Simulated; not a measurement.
AlCo₃

```yaml
crystal:
  lattice:
    - [3.24697, 0.00000, 0.00000]
    - [0.00000, 3.24697, 0.00000]
    - [0.00000, 0.00000, 3.52932]
  atoms:
    - { symbol: Al, position: [0.00000, 0.00000, 0.00000] }
    - { symbol: Co, position: [0.50000, 0.50000, 0.00000] }
    - { symbol: Co, position: [0.50000, 0.00000, 0.50000] }
    - { symbol: Co, position: [0.00000, 0.50000, 0.50000] }
```

Space group P4/mmm; a structure from a database of computed crystals, not necessarily the ambient phase; changed on purpose from its base cell (strain -0.080 along x and y, +0.000 along z, atoms carried along); computed pressure about 43 GPa in this cell; spin-polarised.

The calculation used DFT PBEsol, scalar-relativistic, plane waves, PAW.

**What can the converged valence pseudo-density, electron localisation function and spin density tell about the bonding?**

Al–Co (2.40 Å): ρ is about 0.38 e/Å³ halfway; the ELF is about 0.35 at the midpoint.
The largest spin moments sit on Co: +0.4 μB (×2) in one cell of 4 atoms, with smaller moments on other sites: Co (up to +0.10 μB): parallel main moments (a ferromagnetic arrangement) in this solution. The cell of the calculation (4 atoms) carries 0.9 μB of net spin moment.

**Does the calculation give a band gap?**

It is metallic or semimetallic at this level of theory: no gap opens.

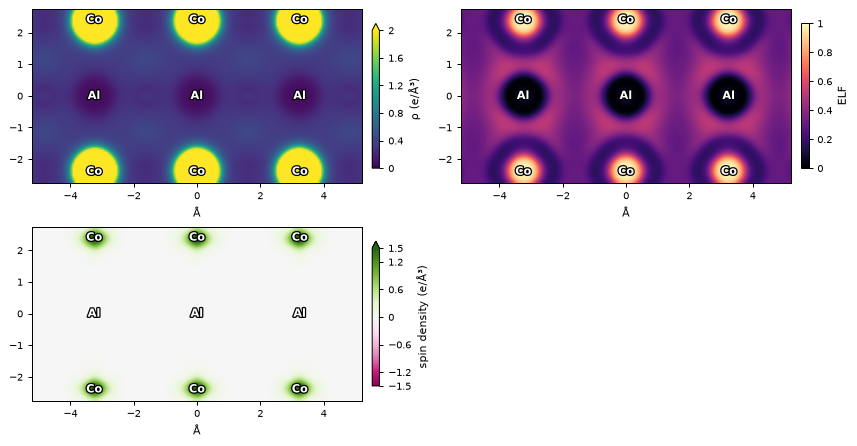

Computed valence pseudo-density, electron localisation function and spin density on the (011) plane of the conventional cell, in this order. 

Cost: the PBEsol single point behind this (4 atoms in its input) took 3 min (wall time) on 2 threads of Arm Neoverse V1, with a peak memory of 1 GiB. Command: `dft run input.yaml --threads 2 --pin off --max-ram 5120MiB --backend cpu --events-out ev --progress --plain --runs-dir out`. The host was shared with other jobs. The program was a development build.
